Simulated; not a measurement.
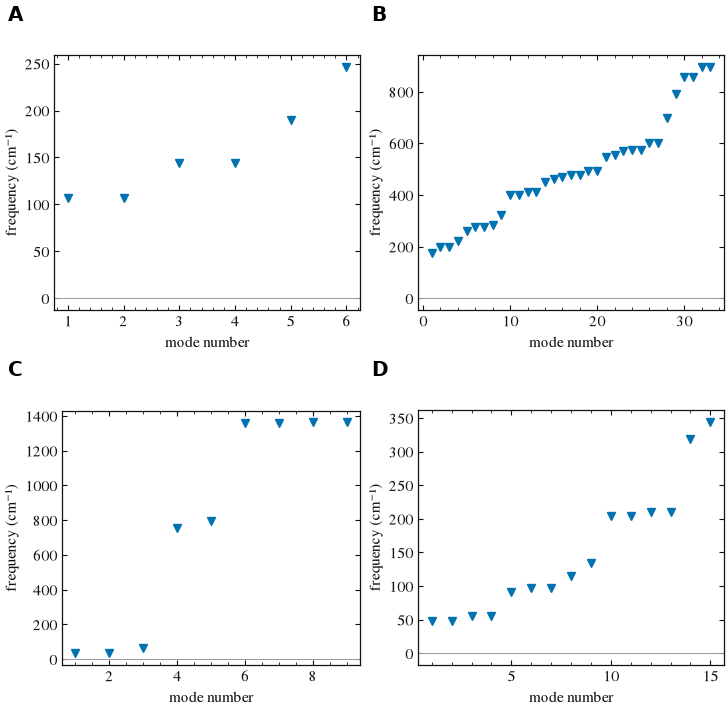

Each panel shows the zone-centre optical phonon frequencies (the three acoustic modes are left out) for one of these solids: BN, P6_3/mmc (No. 194), 9.5 Å³/atom; Li₄HN, I4_1/a (No. 88), 9.5 Å³/atom; SrSnP, P4/nmm (No. 129), 27.7 Å³/atom; ZrSe₂, P-3m1 (No. 164), 24.6 Å³/atom.

Calculation: harmonic phonon frequencies at the zone centre with atoms at rest in the given cell, without the long-range term of polar modes, the three translations left out, imaginary frequencies are negative; plane waves with PAW datasets, Γ-centred k mesh. Level: PBEsol, no spin polarisation.

### Match the panels to the solids.

A is ZrSe₂ (modes from 106.6 to 246.6 cm⁻¹); B is Li₄HN (modes from 174.0 to 896.8 cm⁻¹); C is BN (modes from 33.4 to 1362.0 cm⁻¹); D is SrSnP (modes from 48.3 to 344.4 cm⁻¹).

For SrSnP, limits of the calculation: metal sensitive to the k mesh.

For ZrSe₂, limits of the calculation: a crossing between the sampled k points may be missed.

Time and hardware: 4 timed runs behind this (PBEsol phonon) took 2.1 to 6.6 min of wall time each, on 1 to 4 threads of Arm Neoverse V2. The hosts were shared, and the program was a development build.
